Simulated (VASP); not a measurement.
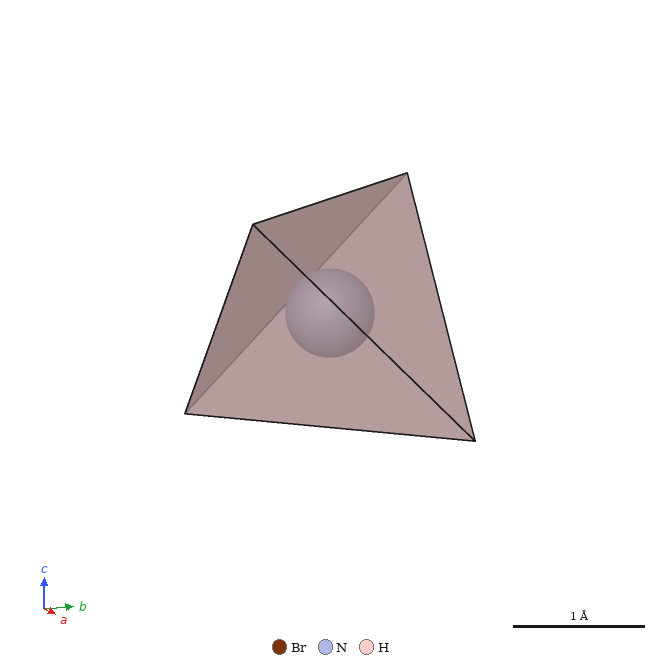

Voronoi cell (the region closer to this atom than to any other), computed from the atomic positions without radii. Central atom: N (1a) in H4BrN; faces take the colour of the neighbour behind them. Source: an entry of the Crystallography Open Database, as set up for an electronic-structure calculation.

H4BrN, space group P-43m (No. 215), a = 4.000 Å, b = 4.000 Å, c = 4.000 Å, α = 90.00°, β = 90.00°, γ = 90.00°

```csv
site,Wyckoff,x,y,z
Br,1b,0.5000,0.5000,0.5000
N,1a,0.0000,0.0000,0.0000
H,4e,0.8520,0.1480,0.8520
```

What is the volume of this Voronoi cell?

Answer. 1.9 Å³, against a mean of 10.7 Å³ per atom in this structure.

How many faces does the cell have, and of which kinds?

Answer. 4 faces, index ⟨4,0,0,0⟩.

Tabulate the neighbours by distance and solid angle.

Answer.
```
neighbour  faces  distance (Å)  solid angle (% of sphere)
        H      4          1.03                      100.0
```

Time and hardware: the PBE single point behind this (6 atoms in its input) took 12 s of wall time on one MPI rank of AMD EPYC 9R45 (Zen 5). Launch command: `mpirun -np 1 vasp_std > vasp.out`. The host was shared with other jobs, which can slow a run.
